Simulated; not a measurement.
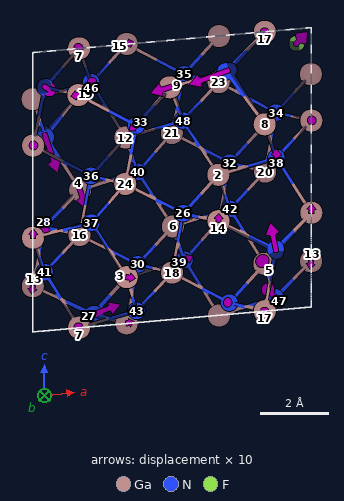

A relaxation of a defect cell of composition Ga$_{24}$N$_{24}$F. The starting structure is drawn faded, the final one solid; purple arrows show the displacements, 10 times their true length.

A ball-and-stick model of the cell of the calculation, seen along the b axis.

Case: F interstitial, charge +0, atoms relaxed at the host's cell.

The calculation used an electronic-structure code, DFT PBE, scalar-relativistic, plane waves, PAW. Settings: plane-wave cutoff 420 eV; k-point mesh 2 × 2 × 2; occupations gaussian; smearing width 0.01 eV; mesh shifted by (0.5, 0.5, 0.5); collinear spin; atoms relaxed in a fixed cell; force threshold 0.025 eV/Å; at most 45 steps.

### Which element moves most?

Nitrogen: up to 0.13 Å, against 0.07 Å for gallium.

### What happened in the run?

Over 5 accepted moves (6 points after the start) the energy falls by 0.863 eV per cell of the calculation. The largest force component goes from 2.3 to 0.0012 eV/Å. 1 step only repeated the SCF at the same geometry. The largest moves, 0.13 Å, are those of N atoms. Largest moves by element: N 0.13 Å, Ga 0.07 Å, F 0.07 Å. The cell stays as it was. Among the contacts that change: Ga–N 1.967 → 1.908 Å, Ga–N 1.975 → 2.033 Å, F–Ga 2.055 → 2.002 Å, Ga–N 1.975 → 1.930 Å. Among the angles between lasting bonds that change: N–Ga–N 109.8° → 117.8°, Ga–N–Ga 109.8° → 103.9°, N–Ga–F 64.7° → 70.5°. The program noted that the starting moments weren't kept.

Limits of the set-up: the k-point mesh may be coarse for a cell with partly filled bands; the periodic images lie only 8.3 Å apart, so the values are limited by the cell's size.

Timing: the PBE relaxation behind this (49 atoms in its input) took 4.2 min of wall time on 4 threads (processor not recorded). Command: `dft run input.yaml --threads 4 --pin off --max-ram 6144MiB --backend cpu --events-out ev --progress --plain --runs-dir out`. The program was a development build.
